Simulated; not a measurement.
# TiAl12 (slab): what the fields show

The calculation's input:

```
crystal:
  lattice:
    - [5.678150665, 0.0, 0.0]
    - [-2.8390753325, 4.9174227224, 0.0]
    - [0.0, 0.0, 20.0699390501]
  atoms:
    - { symbol: Al, position: [0.3333333333, 0.1666666667, 0.1993030467] }
    - { symbol: Al, position: [0.3333333333, 0.6666666667, 0.1993030467] }
    - { symbol: Al, position: [0.8333333333, 0.1666666667, 0.1993030467] }
    - { symbol: Al, position: [0.8333333333, 0.6666666667, 0.1993030467] }
    - { symbol: Al, position: [0.1666666667, 0.3333333333, 0.3131698057] }
    - { symbol: Al, position: [0.1666666667, 0.8333333333, 0.3131698057] }
    - { symbol: Al, position: [0.6666666667, 0.3333333333, 0.3131698057] }
    - { symbol: Al, position: [0.6666666667, 0.8333333333, 0.3131698057] }
    - { symbol: Al, position: [0.0, 0.0, 0.4270037407] }
    - { symbol: Al, position: [0.0, 0.5, 0.4270037407] }
    - { symbol: Al, position: [0.5, 0.0, 0.4270037407] }
    - { symbol: Al, position: [0.5, 0.5, 0.4270037407] }
    - { symbol: Ti, position: [0.0, 0.0, 0.5675123886], spin: 2.0 }
basis:
  ecutwfc: 420
kpoints:
  mp_grid: { grid: [6, 6, 1] }
hamiltonian:
  xc: pbesol
  pseudopotentials: { kind: paw, paw: { folder: soft_1 } }
scf:
  occupations: { method: gaussian, width: 0.1 }
output:
  forces: true
  eigenvalues: true
  populations: true
  write_density: true
  write_potential: true
  elf: true
  volumetric_format: npy
magnetization:
  spin_polarized: true
relax:
  adjacent_minimum: "off"
  f_tol: 0.025
  max_steps: 16
  constraints:
    - { sites: [0, 1, 2, 3, 4, 5, 6, 7, 8, 9, 10, 11] }
    - { sites: [12], fix: xy }
efield:
  axis: 3
  dipole_correction: true
  ramp_width: 0.04
```

Launched as:

```sh
dft run input.yaml --threads 1 --pin off --max-ram 3072MiB --backend cpu --events-out ev --progress --plain --runs-dir out
```

The fields are those of the run's last geometry, not of the input's.

A point of a scan over the structure, not its minimum; not relaxed (largest force 1.4 eV/Å); the SCF solution may not be the lowest one; PAW files of the earlier set (soft_1); spin-polarised.

These are results of DFT PBEsol, scalar-relativistic, plane waves, PAW, not measurements.

In a PAW calculation such maps are meaningful between the atoms, not at the nuclei.

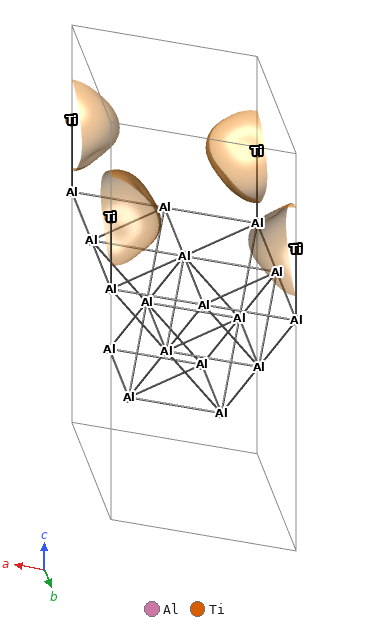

Figure 1. Isosurface of the spin density (up minus down) at +0.04 e/Å³ (orange), seen at an oblique angle. Sticks mark near contacts.

Question: Where is the spin, and how is it ordered?

Answer: The largest spin moments sit on Ti: +1.6 μB in one cell of 13 atoms: a single local moment. The cell of the calculation (13 atoms) carries 2.6 μB of net spin moment.

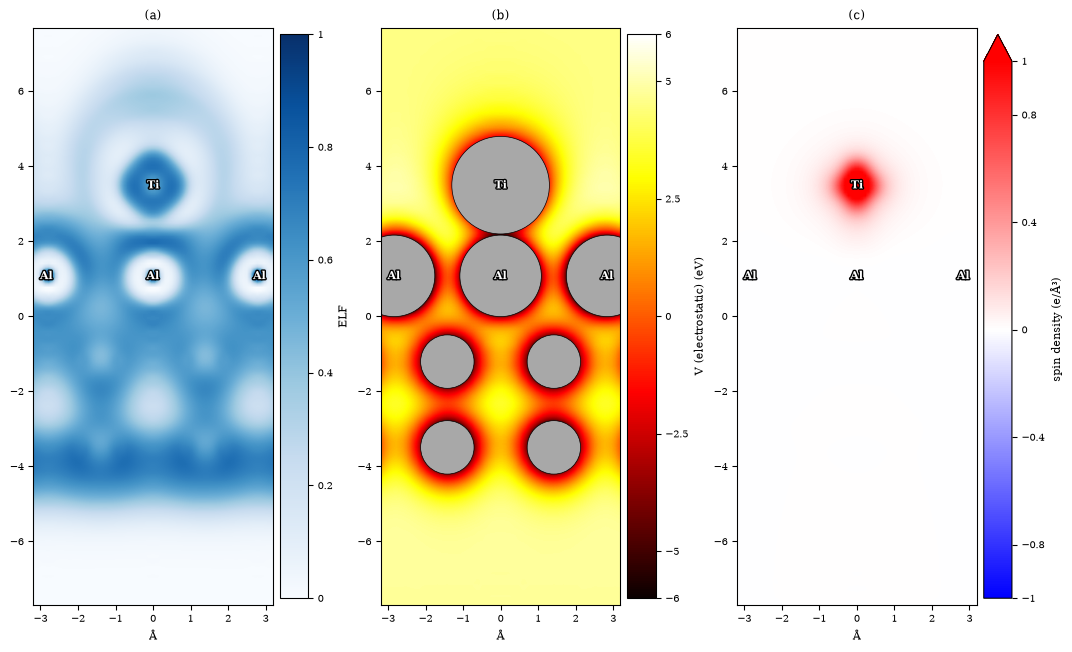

Figure 2. (a) ELF; (b) electrostatic potential (local pseudopotential plus Hartree) felt by an electron; (c) spin density on the (11̄0) plane of the calculation cell, a cut from vacuum to vacuum. Grey discs cover the atomic cores in the potential map.

Question: Describe what can be read from this map.

Answer:
- The section cuts through Al and Ti sites.
- Atoms just off the plane (Al, 0.8 Å away) can leave unmarked features too.
- Ti–Al (2.42 Å): the ELF is about 0.55 at the midpoint.
- Al–Al (2.84 Å): the ELF peaks at about 0.65 between the atoms.
- The features right at Ti lie inside the PAW spheres, where the map follows smoothed inner orbitals and isn't to be read closely.

The PBEsol relaxation behind this (13 atoms in its input) needed 2.4 min of wall time on one thread of Intel Xeon 6975P-C (Granite Rapids), with a peak memory of 0.86 GiB. The host was shared with other jobs. The program was a development build.
